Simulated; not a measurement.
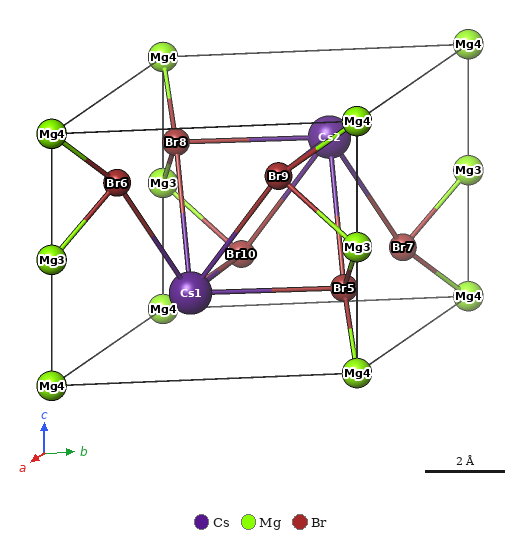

**Figure 1.** The input geometry (ball-and-stick view of the cell of the calculation, seen slightly off an axis; atoms are numbered from 1 in the order of the input). An atom can appear more than once, as a periodic image.

# Geometry relaxation of CsMgBr$_{3}$

CsMgBr$_{3}$ (P6₃/mmc, 10 atoms in the cell), computed with DFT PBE, scalar-relativistic, plane waves, PAW, no spin polarisation.

The structure derives from a Materials Project entry. It belongs to a series of runs on one base structure; here: structure listed in a database for this formula (P6_3/mmc, No. 194). Figures and captions count atoms from 1; the log counts them from 0 in places.

### Log
```
Engine: dft, x86_64-unknown-linux-gnu
Pseudopotentials: kind: paw
Pseudopotential: Cs, paw, valence charge 9, recommended cutoff 420 eV (normal), Cs.paw
Pseudopotential: Mg, paw, valence charge 10, recommended cutoff 420 eV (normal), Mg.paw
Pseudopotential: Br, paw, valence charge 7, recommended cutoff 420 eV (normal), Br.paw
Functional definition: PBE
  parameter kappa = 0.804
  parameter beta = 0.06672455060314922
  exchange = pbe_x(kappa = kappa, mu = beta*pi^2/3)
  correlation = pbe_c(beta = beta)
Crystal: 10 atoms, lattice volume = 351.174 Å³
Basis set: ecut = 420 eV, 6857 PW (Γ), exchange–correlation on 108×108×90 points (8 copies of the dense FFT grid, shifted against one another)
Bands: 50, of which v1, the nominal top of the filled ones, is band 40 counted from 1 (39 counted from 0)
Symmetry: 24 space group operations
Space group: P63/mmc (ITA 194), of the structure as read, at distance tolerance 7.1e-5 Å
k-points: 21 of 144
Non-local potential: Cs, projectors of the file, l = 0: 3, l = 1: 2, l = 2: 2, l = 3: 2
Non-local potential: Mg, projectors of the file, l = 0: 3, l = 1: 2, l = 2: 1
Non-local potential: Br, projectors of the file, l = 0: 2, l = 1: 2, l = 2: 2
PAW form: soft (Blöchl's): semilocal exchange-correlation on the pseudo side does not see the compensation charge
PAW one-centre angular grid: Cs, 194 points (default); XC on 64 Gauss nodes
PAW one-centre angular grid: Mg, 110 points (default); XC on 64 Gauss nodes
PAW one-centre angular grid: Br, 110 points (default); XC on 64 Gauss nodes
Initial density: superposition of atomic densities (neutral atoms: chi_scale 0, normalization atom), corrected by the library's trained network
Initial wavefunctions: pseudopotential atomic-orbital guess
Functional: x = pbe(κ = 0.804, μ = 0.2195149727645171), c = pbe(β = 0.06672455060314922)
SCF iter   1: F=—  HF=-31904.927450 eV  |F-HF|=—  |Δ(HF+E_count)|=         —  Δρ=4.67e-4  dr2=1.20e-3  ethr=1.77e-3  ⟨swp⟩=13.2  Hψ=5626  notcnv=0
preconditioner: auto → Resta (q_TF=auto, 2.132 Å⁻¹)  ε∞=2.9  [insulator: Δε(μ)=4.034 eV  Ē_g=11.092 eV  σ=0.020 eV  W_gap=1.00  n_scr=70 (ndim 8)  ℏωp=15.3 eV  f_vac=0.041  D(μ)=0.00/eV (n_scr^D=0)  ε∞_Penn≈2.9]
SCF iter   2: F=—  HF=-31904.930598 eV  |F-HF|=—  |Δ(HF+E_count)|=   3.15e-3  Δρ=3.04e-4  dr2=4.31e-4  ethr=1.51e-6  ⟨swp⟩=3.3  Hψ=2847  notcnv=0  defer=58
SCF iter   3: F=—  HF=-31904.930648 eV  |F-HF|=—  |Δ(HF+E_count)|=   5.04e-5  Δρ=1.85e-4  dr2=1.19e-4  ethr=5.39e-7  ⟨swp⟩=2.3  Hψ=1255  notcnv=0  defer=58
SCF iter   4: F=—  HF=-31904.930761 eV  |F-HF|=—  |Δ(HF+E_count)|=   1.12e-4  Δρ=3.79e-5  dr2=1.15e-5  ethr=1.48e-7  ⟨swp⟩=2.0  Hψ=1615  notcnv=0  defer=58
SCF iter   5: F=—  HF=-31904.930853 eV  |F-HF|=—  |Δ(HF+E_count)|=   9.26e-5  Δρ=1.31e-5  dr2=1.87e-6  ethr=1.44e-8  ⟨swp⟩=2.2  Hψ=1374  notcnv=0  defer=58
SCF iter   6: F=—  HF=-31904.930853 eV  |F-HF|=—  |Δ(HF+E_count)|=   2.77e-7  Δρ=5.72e-6  dr2=3.15e-7  ethr=2.33e-9  ⟨swp⟩=2.1  Hψ=1461  notcnv=0  defer=58
SCF iter   7: F=-31904.930853 eV  HF=-31904.930853 eV  |F-HF|=3.04e-8  |Δ(HF+E_count)|=   7.58e-8  Δρ=1.92e-6  dr2=3.90e-8  ethr=1.25e-10  ⟨swp⟩=18.6  Hψ=8412  notcnv=0
SCF 1 converged in 7 iterations: F = -31904.930853 eV  dr2 = 3.90e-8
  greatest PAW one-centre occupation: 1.000 electrons in one spin orbital (limit 2), on the Mg atom at site 3 (counted from 0), in its partial waves of l = 0
relax step   1: F+E_penalty+E_count = -31904.93085275 eV  Δ(F+E_penalty+E_count) = +0.000e0 eV  max|allowed force component| = 9.736e-5 eV/Å  Δτ_max = 0.0000 Å  P = -0.002 GPa  Ω = 351.174 Å³  (7 SCF iters, dr2 threshold 1.00e-7 eV, accepted)
Initial density: handed on by an earlier stage of this run
Initial wavefunctions: pseudopotential atomic-orbital guess (no wavefunctions were taken with the density)
iter 1 solved again at ethr=1.42e-6 eV; its pass at ethr=3.10e-3 eV (dr2=1.13e-3 eV) is discarded
SCF iter   1: F=—  HF=-31904.930760 eV  |F-HF|=—  |Δ(HF+E_count)|=         —  Δρ=2.71e-6  dr2=2.39e-8  ethr=1.42e-6  ⟨swp⟩=4.2  Hψ=8671  notcnv=0
eigensolver tolerance schedule: the retry pair's looser diagonalisation over-reported the residual by 47510.05 of it (diagonalisation noise at an unbounded share of the residual, at the tolerance the schedule requests for it); recorded, not acted on — ethr = c·dr2/N_el stays at c = 1.0e-1
preconditioner: auto → Resta (q_TF=auto, 2.132 Å⁻¹)  ε∞=2.9  [insulator: Δε(μ)=4.036 eV  Ē_g=11.095 eV  σ=0.020 eV  W_gap=1.00  n_scr=70 (ndim 8)  ℏωp=15.3 eV  f_vac=0.041  D(μ)=0.00/eV (n_scr^D=0)  ε∞_Penn≈2.9]
SCF iter   2: F=—  HF=-31904.930853 eV  |F-HF|=—  |Δ(HF+E_count)|=   9.31e-5  Δρ=1.29e-6  dr2=1.43e-8  ethr=2.98e-11  ⟨swp⟩=4.0  Hψ=3175  notcnv=0
SCF iter   3: F=—  HF=-31904.930853 eV  |F-HF|=—  |Δ(HF+E_count)|=   3.60e-9  Δρ=4.33e-7  dr2=8.13e-10  ethr=1.79e-11  ⟨swp⟩=2.0  Hψ=1412  notcnv=0
SCF iter   4: F=—  HF=-31904.930853 eV  |F-HF|=—  |Δ(HF+E_count)|=  8.00e-11  Δρ=1.50e-7  dr2=1.42e-10  ethr=1.02e-12  ⟨swp⟩=2.7  Hψ=1719  notcnv=0
SCF iter   5: F=-31904.930853 eV  HF=-31904.930853 eV  |F-HF|=7.28e-12  |Δ(HF+E_count)|=  7.28e-12  Δρ=2.93e-8  dr2=3.32e-12  ethr=1.00e-12  ⟨swp⟩=9.7  Hψ=5803  notcnv=0
SCF 2 converged in 5 iterations: F = -31904.930853 eV  dr2 = 3.32e-12
  greatest PAW one-centre occupation: 1.000 electrons in one spin orbital (limit 2), on the Mg atom at site 2 (counted from 0), in its partial waves of l = 0
relax step   2: F+E_penalty+E_count = -31904.93085277 eV  Δ(F+E_penalty+E_count) = -1.913e-8 eV  max|allowed force component| = 9.518e-5 eV/Å  Δτ_max = 0.0000 Å  P = -0.002 GPa  Ω = 351.174 Å³  stress off target by 2.62e-3 GPa  SCF on the basis re-selected at this cell (its energy is not comparable with the rows above)  (5 SCF iters)
```

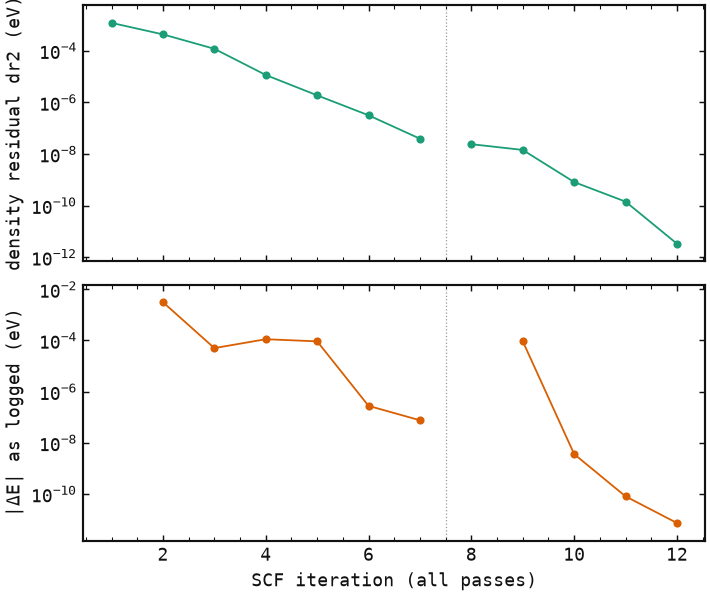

**Figure 2.** Convergence of the self-consistent field: density residual dr2 and size of the energy change against the SCF iteration. The dotted lines part the SCF passes of the relaxation: geometry steps, rejected trials and re-solves on a re-selected basis. The passes take 7 and 5 iterations.

```
basis re-selected at this cell: Δ(F+E_penalty+E_count) = -1.913e-8 eV, ΔP = -0.000 GPa vs the last step (what re-selecting the basis moved, of the pressure what is left beyond the Pulay correction that the steps carried, after the strain that the cell walked since its last selection, with what the two solves' SCF thresholds leave and, on support functions, any second-order correction that the steps lacked; it is no measure of the basis error at this ecutwfc). This SCF's stress stands 2.62e-3 GPa from its target on what of the cell is left free (relax.cell.stress_tol is 5.00e-2 GPa) and its largest allowed force component is 9.52e-5 eV/Å (relax.f_tol is 1.00e-2 eV/Å): within both
SCF converged after 5 iterations
Free energy (F): -31904.930853 eV
Harris-Foulkes:  -31904.930853 eV  (|F-HF|=7.28e-12)
Internal energy: -31904.930853 eV  (E = F + TS)
E sigma→0 (E₀):  -31904.930853 eV
Fermi energy:    4.204570 eV
--- Per-component energies (eV) ---
  E_band       = -979.865093
  E_kinetic    = 1239.286632
  E_local      = -6304.281426  (includes V_loc(G=0)·N_el)
  E_nonlocal   = 672.466966
  E_hartree    = 2267.334877
  E_xc         = -1996.586885
  E_vxc        = -952.813389  (∫ρ·V_xc dr)
  E_paw        = -24198.978425  (= ΣΔE_a)
  E_vpaw       = -169.193565  (= ΣTr[D̂ρ^β])
  E_aug_tail   = -0.000016  (compensation charges beyond the density's cutoff)
  E_ewald      = -3584.172576
  E_smearing   = -0.000000  (= −TS)
  E_closure    = 0.000000  (closes the sum)
  Σ components = -31904.930853   (vs F -31904.930853, Δ=0.00e0)
--- Forces (eV/Å), atoms counted from 1 ---
  atom   1  Cs     0.00000000    -0.00000000    -0.00000000
  atom   2  Cs    -0.00000000     0.00000000     0.00000000
  atom   3  Mg     0.00000000     0.00000000     0.00000000
  atom   4  Mg     0.00000000    -0.00000000    -0.00000000
  atom   5  Br     0.00008243     0.00004759    -0.00000000
  atom   6  Br     0.00008243    -0.00004759    -0.00000000
  atom   7  Br    -0.00008243     0.00004759     0.00000000
  atom   8  Br    -0.00008243    -0.00004759     0.00000000
  atom   9  Br     0.00000000     0.00009518    -0.00000000
  atom  10  Br    -0.00000000    -0.00009518     0.00000000
  max |Σ_I F_I| component: 5.49e-18 eV/Å
--- Stress (GPa, compression-positive) ---
       -0.002615      -0.000000      -0.000000
       -0.000000      -0.002615      -0.000000
       -0.000000      -0.000000      -0.002204
  P = ⅓ Tr σ = -0.0025 GPa (-0.025 kbar)
--- Band table (eV; the first three rows and the last of 21) ---
  k-point 0: bands = ["-72.2760", "-72.2755", "-39.0381", "-39.0290", "-39.0290", "-39.0278", "-39.0278", "-39.0268", "-17.6243", "-17.6183", "-11.2088", "-10.8364", "-10.7728", "-10.7728", "-10.6120", "-10.6120", "-4.5063", "-4.5004", "-4.5004", "-4.4333", "-4.4333", "-4.4317", "-1.2709", "-0.7136", "-0.5093", "0.3520", "0.3520", "0.5814", "0.5814", "0.6685", "0.6685", "1.4556", "1.4556", "1.6304", "1.7819", "1.7995", "1.7995", "1.9044", "1.9044", "2.1864", "6.2228", "7.4737", "7.8772", "8.1493", "8.2698", "8.2698", "8.5254", "8.5254", "8.6207", "8.6207"]
  k-point 1: bands = ["-72.2760", "-72.2756", "-39.0364", "-39.0289", "-39.0289", "-39.0284", "-39.0280", "-39.0280", "-17.6233", "-17.6191", "-11.1593", "-10.8965", "-10.7493", "-10.7493", "-10.6356", "-10.6356", "-4.4969", "-4.4969", "-4.4870", "-4.4487", "-4.4487", "-4.4411", "-1.1866", "-0.9229", "-0.0967", "0.2277", "0.2277", "0.4191", "0.4191", "0.9951", "0.9951", "1.3227", "1.4934", "1.4934", "1.7042", "1.8041", "1.8041", "1.9443", "1.9443", "2.0963", "6.8003", "7.1169", "7.8038", "7.8038", "8.1245", "8.2258", "8.3556", "8.3556", "9.1749", "9.2018"]
  k-point 2: bands = ["-72.2758", "-72.2758", "-39.0324", "-39.0324", "-39.0284", "-39.0284", "-39.0284", "-39.0284", "-17.6210", "-17.6210", "-11.0332", "-11.0332", "-10.6925", "-10.6925", "-10.6925", "-10.6925", "-4.4787", "-4.4787", "-4.4787", "-4.4787", "-4.4595", "-4.4595", "-1.0453", "-1.0453", "0.2313", "0.2313", "0.2313", "0.2313", "0.5376", "0.5376", "1.3921", "1.3921", "1.3921", "1.3921", "1.8761", "1.8761", "1.8761", "1.8761", "1.8922", "1.8922", "7.3335", "7.3335", "7.9395", "7.9395", "7.9724", "7.9724", "7.9724", "7.9724", "9.1379", "9.1379"]
  k-point 20: bands = ["-72.2758", "-72.2758", "-39.0324", "-39.0324", "-39.0284", "-39.0284", "-39.0284", "-39.0284", "-17.6207", "-17.6207", "-10.9834", "-10.9834", "-10.7595", "-10.7595", "-10.6921", "-10.6921", "-4.4591", "-4.4591", "-4.4254", "-4.4254", "-4.4238", "-4.4238", "-0.7895", "-0.7895", "0.1225", "0.1225", "0.1765", "0.1765", "0.7100", "0.7100", "1.0929", "1.0929", "1.4042", "1.4042", "1.5172", "1.5172", "1.5756", "1.5756", "1.7439", "1.7439", "8.0226", "8.0226", "8.7458", "8.7458", "8.8820", "8.8820", "8.8915", "8.8915", "9.2728", "9.2728"]
--- Relaxed structure (1 steps of the walk, 1 accepted, 1 SCFs on fresh bases) ---
  F+E_penalty+E_count = -31904.93085277 eV   max|allowed force component| = 9.518e-5 eV/Å   (the final SCF, on the basis selected at the relaxed cell)
  cell:  # Å, volume = 351.1740 Å³
    - [7.8263275325100565, -2.8867312179262164e-11, 0.0]
    - [-3.913163766230028, 6.777798461505724, 0.0]
    - [0.0, 0.0, 6.6202702273]
  atoms:
    - { symbol: Cs, position: [0.6666666666666667, 0.3333333333333333, 0.25] }
    - { symbol: Cs, position: [0.3333333333333333, 0.6666666666666667, 0.75] }
    - { symbol: Mg, position: [0.0, 0.0, 0.5] }
    - { symbol: Mg, position: [0.0, 0.0, 0.0] }
    - { symbol: Br, position: [0.6857174594666666, 0.8428587297333333, 0.25] }
    - { symbol: Br, position: [0.8428587297333334, 0.15714127026666663, 0.75] }
    - { symbol: Br, position: [0.15714127026666663, 0.8428587297333332, 0.25] }
    - { symbol: Br, position: [0.3142825405333334, 0.1571412702666666, 0.75] }
    - { symbol: Br, position: [0.8428587297333333, 0.6857174594666665, 0.75] }
    - { symbol: Br, position: [0.1571412702666666, 0.3142825405333333, 0.25] }
```

### Trajectory as extended XYZ (Å, eV, eV/Å), 2 frames, from step=1 to step=2
```
10
Lattice="7.8263 0.0000 0.0000 -3.9132 6.7778 0.0000 0.0000 0.0000 6.6203" Properties=species:S:1:pos:R:3:forces:R:3 step=1 energy=-31904.93085 pressure_GPa=-0.00
Cs    3.9132    2.2593    1.6551    0.0000   0.0000   0.0000
Cs    0.0000    4.5185    4.9652    0.0000   0.0000   0.0000
Mg    0.0000    0.0000    3.3101    0.0000   0.0000   0.0000
Mg    0.0000    0.0000    0.0000    0.0000   0.0000   0.0000
Br    2.0684    5.7127    1.6551    0.0001   0.0000   0.0000
Br    5.9816    1.0651    4.9652    0.0001   0.0000   0.0000
Br   -2.0684    5.7127    1.6551   -0.0001   0.0000   0.0000
Br    1.8448    1.0651    4.9652   -0.0001   0.0000   0.0000
Br    3.9132    4.6477    4.9652    0.0000   0.0001   0.0000
Br    0.0000    2.1301    1.6551    0.0000  -0.0001   0.0000
10
Lattice="7.8263 0.0000 0.0000 -3.9132 6.7778 0.0000 0.0000 0.0000 6.6203" Properties=species:S:1:pos:R:3:forces:R:3 step=2 energy=-31904.93085 pressure_GPa=-0.00
Cs    3.9132    2.2593    1.6551    0.0000   0.0000   0.0000
Cs    0.0000    4.5185    4.9652    0.0000   0.0000   0.0000
Mg    0.0000    0.0000    3.3101    0.0000   0.0000   0.0000
Mg    0.0000    0.0000    0.0000    0.0000   0.0000   0.0000
Br    2.0684    5.7127    1.6551    0.0001   0.0000   0.0000
Br    5.9816    1.0651    4.9652    0.0001   0.0000   0.0000
Br   -2.0684    5.7127    1.6551   -0.0001   0.0000   0.0000
Br    1.8448    1.0651    4.9652   -0.0001   0.0000   0.0000
Br    3.9132    4.6477    4.9652    0.0000   0.0001   0.0000
Br    0.0000    2.1301    1.6551    0.0000  -0.0001   0.0000
```

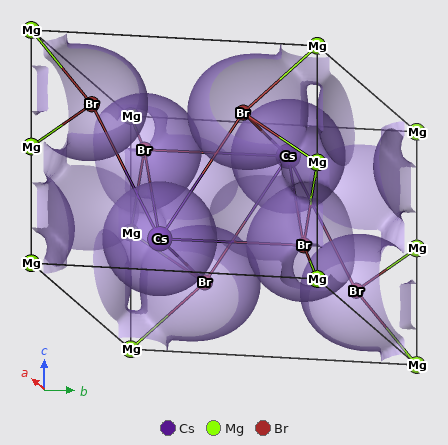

**Figure 3.** Isosurface of the valence electron density at 0.1 e/Å³ (purple), seen at an oblique angle. Sticks mark near contacts. The outline is the cell set on symmetry axes. At this value the density is joined into chains; it holds about 90 % of the electrons treated as valence (semicore included). It is pinched off along the Cs–Br (3.92 Å) and Cs–Br (4.08 Å) contacts. On the grid the lowest density along these lines, outside the cores, is 0.16 e/Å³ (Mg–Br, 2.70 Å), 0.04 e/Å³ (Cs–Br, 3.92 Å) and 0.03 e/Å³ (Cs–Br, 4.08 Å). The fields are those of the smooth PAW valence density.

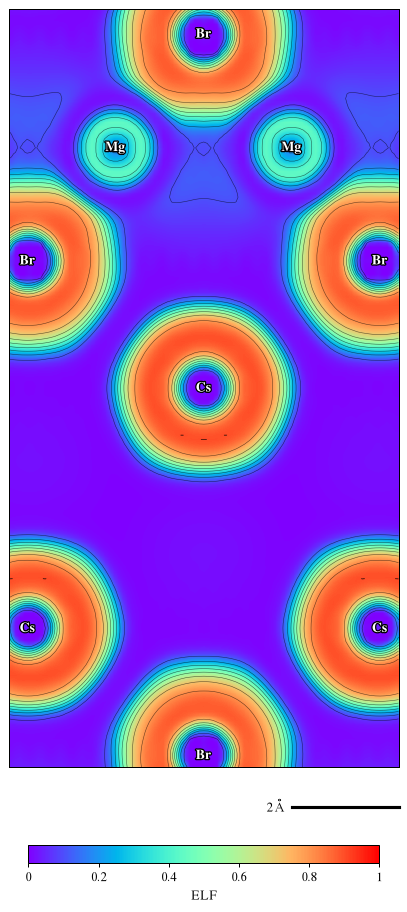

**Figure 4.** ELF on the (110) plane of the conventional cell. Cs–Br (4.08 Å): the ELF is about 0 at the midpoint, as expected for two separate closed shells. The strong features right at Cs lie inside the PAW spheres (semicore, d or f shells) and say nothing about bonding.

This output came from the following input.

### The input
```yaml
crystal:
  lattice:
    - [7.8263275325, 0.0, 0.0]
    - [-3.9131637662, 6.7777984615, 0.0]
    - [0.0, 0.0, 6.6202702273]
  atoms:
    - { symbol: Cs, position: [0.6666666667, 0.3333333333, 0.25] }
    - { symbol: Cs, position: [0.3333333333, 0.6666666667, 0.75] }
    - { symbol: Mg, position: [0.0, 0.0, 0.5] }
    - { symbol: Mg, position: [0.0, 0.0, 0.0] }
    - { symbol: Br, position: [0.6857174595, 0.8428587297, 0.25] }
    - { symbol: Br, position: [0.8428587297, 0.1571412703, 0.75] }
    - { symbol: Br, position: [0.1571412703, 0.8428587297, 0.25] }
    - { symbol: Br, position: [0.3142825405, 0.1571412703, 0.75] }
    - { symbol: Br, position: [0.8428587297, 0.6857174595, 0.75] }
    - { symbol: Br, position: [0.1571412703, 0.3142825405, 0.25] }
basis:
  ecutwfc: 420
kpoints:
  mp_grid: { grid: [6, 6, 4] }
hamiltonian:
  xc: pbe
scf:
  occupations: { method: gaussian, width: 0.02 }
output:
  forces: true
  stress: true
  eigenvalues: true
  write_density: true
  write_potential: true
  elf: true
  volumetric_format: npy
relax:
  adjacent_minimum: "off"
  f_tol: 0.01
  max_steps: 80
  cell: { stress_tol: 0.05 }
```

Launch command:
```bash
dft run input.yaml --threads 1 --pin off --max-ram 2560MiB --backend cpu --events-out ev --progress --plain --runs-dir out
```

### Results in brief

| quantity | value |
| --- | --- |
| outcome | converged |
| space group (tolerance 0.01 Å) | P6₃/mmc (194) |
| electrons treated | 80 |
| free energy | −31904.9309 eV |
| Fermi energy | 4.205 eV |
| gap on the k-point mesh | 4.04 eV |
| pressure | 0.00 GPa |
| final volume | 351.17 Å³ |
| largest force (length of the vector) at the end | under 0.001 eV/Å |
| final cell | a = 7.826 Å, b = 7.826 Å, c = 6.620 Å, α = 90.00°, β = 90.00°, γ = 120.00° |
| hardware | 1 thread of Oxide Virtual Turin-like (Zen 5), 32 GiB of memory available, shared host |
| wall time | 55 s |
| peak memory | 0.73 GiB |
